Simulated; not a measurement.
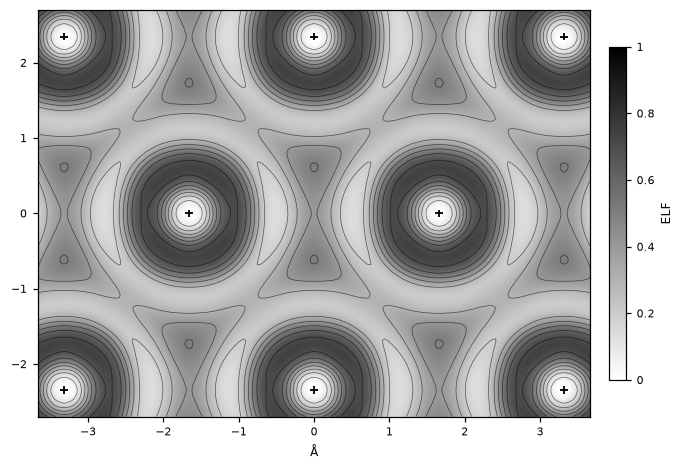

The ELF on a plane through atoms (crosses mark nuclei in the plane).

All numbers below come from DFT PBE, scalar-relativistic, plane waves, PAW.

Candidates:
A. Ta, a = 3.32 Å, b = 3.32 Å, c = 3.32 Å, α = 90.00°, β = 90.00°, γ = 90.00°. Space group Im-3m; computed without spin polarisation.
B. TaAs, a = 3.46 Å, b = 3.46 Å, c = 11.73 Å, α = 90.00°, β = 90.00°, γ = 90.00°. Space group I4₁md; a cell that goes back to a database of computed crystals (as listed there, or changed since), not necessarily the ambient phase.

> Which candidate gave the map?

Candidate A: Ta on the (011) plane of the conventional cell, which holds Ta. Ta–Ta (2.87 Å): the ELF is about 0.30 at the midpoint: no localised pair shows between them.

Wall time of the runs: PBE single point (4 atoms), 6.7 s on 2 threads of AMD EPYC 9R45 (Zen 5); PBE cell relaxation, 13 s on one thread of Arm Neoverse V1. Each time covers all that its run computed. The hosts were shared with other jobs. The program was a development build.
